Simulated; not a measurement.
System: Si on a slab of content ZnO.

The given structure:
```yaml
crystal:
  lattice:
    - [3.23000, 0.00000, 0.00000]
    - [-1.61500, 5.91720, 0.00000]
    - [0.00000, 0.00000, 25.73980]
  atoms:
    - { symbol: Zn, position: [0.87975, 0.75949, 0.33023] }
    - { symbol: Zn, position: [0.14837, 0.29674, 0.34619] }
    - { symbol: O, position: [0.73262, 0.46525, 0.36652] }
    - { symbol: O, position: [0.00125, 0.00249, 0.38248] }
    - { symbol: Zn, position: [0.49149, 0.98297, 0.42599] }
    - { symbol: Zn, position: [0.76011, 0.52022, 0.44195] }
    - { symbol: O, position: [0.34436, 0.68872, 0.46228] }
    - { symbol: O, position: [0.61298, 0.22597, 0.47824] }
    - { symbol: Zn, position: [0.10258, 0.20503, 0.52429] }
    - { symbol: Zn, position: [0.37186, 0.74390, 0.54021] }
    - { symbol: O, position: [0.95404, 0.90830, 0.55496] }
    - { symbol: O, position: [0.22507, 0.45024, 0.57345] }
    - { symbol: Zn, position: [0.71856, 0.43624, 0.62066] }
    - { symbol: Zn, position: [0.98444, 0.96946, 0.63658] }
    - { symbol: O, position: [0.56556, 0.13180, 0.63947] }
    - { symbol: O, position: [0.84144, 0.68387, 0.66267] }
```

Input of one of the runs behind the figure:
```
crystal:
  lattice:
    - [3.2300235054, 0.0, 0.0]
    - [-1.6150117527, 5.9172362772, 0.0]
    - [0.0, 0.0, 27.7398240803]
  atoms:
    - { symbol: Zn, position: [0.879747049, 0.7594940979, 0.30641867] }
    - { symbol: Zn, position: [0.148370217, 0.2967404339, 0.3212287785] }
    - { symbol: O, position: [0.7326227777, 0.4652455554, 0.3400907585] }
    - { symbol: O, position: [0.0012459457, 0.0024918913, 0.354900867] }
    - { symbol: Zn, position: [0.4914860568, 0.9829721137, 0.3952793208] }
    - { symbol: Zn, position: [0.7601092248, 0.5202184496, 0.4100894293] }
    - { symbol: O, position: [0.3443617855, 0.6887235711, 0.4289514094] }
    - { symbol: O, position: [0.6129849536, 0.2259699071, 0.4437615178] }
    - { symbol: Zn, position: [0.1025831937, 0.2050275528, 0.4864900669] }
    - { symbol: Zn, position: [0.371863188, 0.7438982722, 0.5012625149] }
    - { symbol: O, position: [0.9540440975, 0.9082984424, 0.5149466636] }
    - { symbol: O, position: [0.2250739684, 0.4502369767, 0.5321065642] }
    - { symbol: Zn, position: [0.7185575137, 0.43624304, 0.5759150644] }
    - { symbol: Zn, position: [0.9844374975, 0.9694622728, 0.5906809061] }
    - { symbol: O, position: [0.5655644172, 0.1317960403, 0.5933649232] }
    - { symbol: O, position: [0.8414424608, 0.6838669214, 0.614888772] }
    - { symbol: Si, position: [0.8414424608, 0.6838669214, 0.6790564465], spin: 2.0 }
basis:
  ecutwfc: 420
kpoints:
  mp_grid: { grid: [9, 5, 1] }
hamiltonian:
  xc: pbesol
scf:
  occupations: { method: gaussian, width: 0.05 }
output:
  forces: true
  eigenvalues: true
  populations: true
  write_density: true
  write_potential: true
  elf: true
  volumetric_format: npy
magnetization:
  spin_polarized: true
relax:
  adjacent_minimum: "off"
  f_tol: 0.03
  max_steps: 70
  constraints: [{ sites: [0, 1, 2, 3, 4, 5, 6, 7] }]
efield:
  axis: 3
  dipole_correction: true
  ramp_width: 0.04
```

Launched with:
```bash
dft run input.yaml --threads 4 --pin off --max-ram 10240MiB --backend cpu --events-out ev --progress --plain --runs-dir out
```

Calculation: adsorption at several starting sites on a slab cut from the named crystal, one adsorbate a surface cell, the lower planes held, the adsorption energy counts from the clean slab and the free, spin-polarised adsorbate, negative where bound, plane waves with PAW datasets, Γ-centred k mesh. Level: PBEsol, collinear spin.

- crystal formula: ZnO
- crystal space group number: 186
- Miller index h: 1
- Miller index k: 0
- Miller index l: 1
- top plane: O
- bottom plane: Zn
- planes: 16
- surface cell: (1, 1)
- slab thickness as cut: 8.74 Å
- vacuum: 17 Å
- surface area: 19.11 Å²
- wave cutoff: 420 eV
- k mesh: 9×5×1
- occupations: Gaussian
- smearing width: 0.05 eV
- boundary: dipole corrected
- adsorbate: Si

Sites are named by a rule of distances and placed in fractions of the cell vectors a and b; the slab's top layers relax too; key: 1 = top site at (0.84, 0.68); 2 = hollow site at (0.20, 0.41).

What does the calculation give for the adsorption energy of each starting site?

The adsorbate slid sideways from no. 1 (by 1.6 Å) and no. 2 (by 1.1 Å). Among these starts the lowest is no. 1, at −7.908 eV; no. 2 is 1.208 eV higher.

```
starting site  adsorption energy (eV)  height over highest slab atom (Å)  lateral move (Å)  dipole change (e Å)
        no. 1                  -7.908                              1.024              1.65                0.328
        no. 2                  -6.700                              0.821              1.07                0.381
```

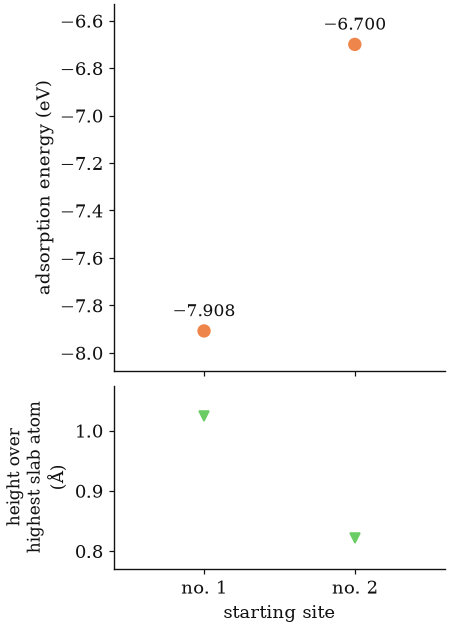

Note: k mesh lowers the symmetry; starting moments lost; xc potential rough in thin density.

Timing: 3 timed runs behind this (PBEsol relaxation; inputs of 16 to 17 atoms) took 1.7 to 15 min of wall time each, on 4 threads of AMD EPYC 9R45 (Zen 5). The hosts were shared, and the program was a development build.
